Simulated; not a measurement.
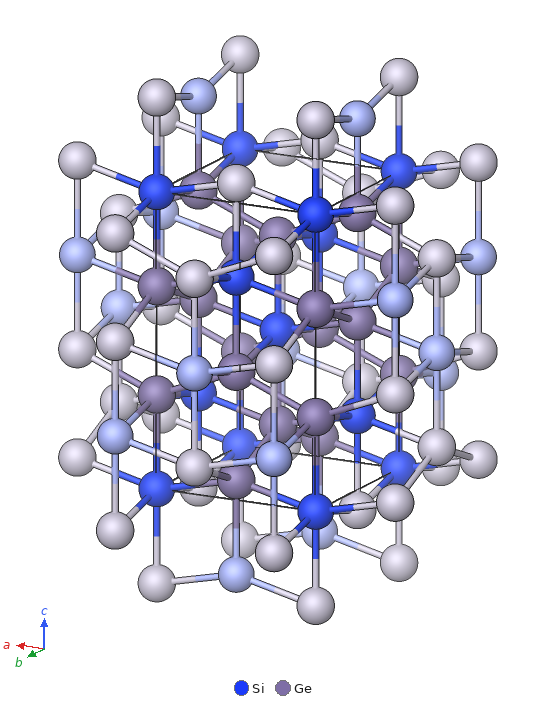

This ball-and-stick model is shown from a general direction. One conventional unit cell is framed, with atoms on its boundary repeated. Neighbours across the faces are drawn wherever a bond reaches them, in fainter colours. Cell: a = 4.965 Å, b = 4.965 Å, c = 8.538 Å, α = 90.00°, β = 90.00°, γ = 90.00°.

Summary of the structure:

Its composition is SiGe2. Space group: I4_1/amd (No. 141). Lattice: body-centred tetragonal. Atoms per cell: 12 (4 Si, 8 Ge). Each Si has six Ge at about 2.5 to 2.7 Å. Around each Ge lie three Si and two Ge (about 2.5 to 2.7 Å to Si, 2.7 Å to Ge). The bonds build a three-dimensional framework.

The structure was taken from a structure as deposited in the Crystallography Open Database, with elements exchanged, so it need not be a known form of the compound. Atoms and cell were optimised with DFT r2SCAN, scalar-relativistic, plane waves, PAW.

Timing: the r2SCAN cell relaxation behind this (6 atoms in its input) took 8 min on one thread of AMD EPYC 9R45 (Zen 5), with a peak memory of 1.3 GiB. The host was shared, and the program was a development build.
